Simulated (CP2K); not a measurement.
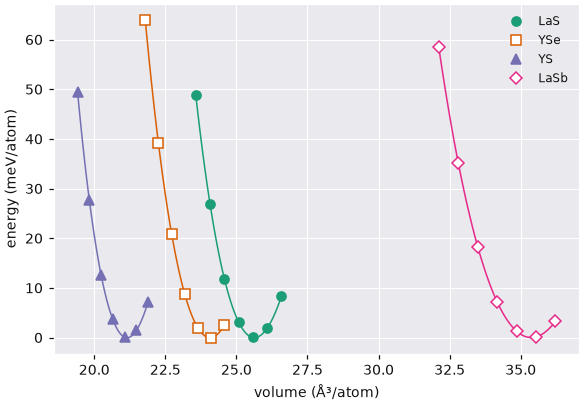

The picture above shows the energy against volume, with one curve for each compound, for LaS, LaSb, YS and YSe (all in space group Fm-3m (No. 225)).

Calculation (CP2K 2026.2): DFT in Gaussian orbitals with a plane-wave density, no spin polarisation; energies at scaled volumes of the given cell, shape and fractions fixed, counted from the fit's minimum, third-order Birch-Murnaghan fit. Level: PBE.

occupations Fermi–Dirac; smearing width 0.05 eV; potentials GTH PBE with UZH TZVP basis; density cutoff 6123 eV.

Settings that differ: LaS: k mesh 8×8×8; YSe: k mesh 8×8×8; YS: k mesh 8×8×8; LaSb: k mesh 7×7×7.

> Order the curves by fitted equilibrium volume, smallest first.

YS 21.154, YSe 24.075, LaS 25.633, LaSb 35.372 Å³/atom.

> Order the curves by fitted bulk modulus, smallest first.

LaSb 53.4, YSe 79.4, LaS 80.9, YS 95.0 GPa.

Timing: 4 timed runs behind this (PBE equation of state; inputs of 2 atoms) needed 7.9 to 10 min of wall time each, on one thread of Arm Neoverse V1 or Arm Neoverse V2. The hosts were shared with other jobs, which can slow a run.
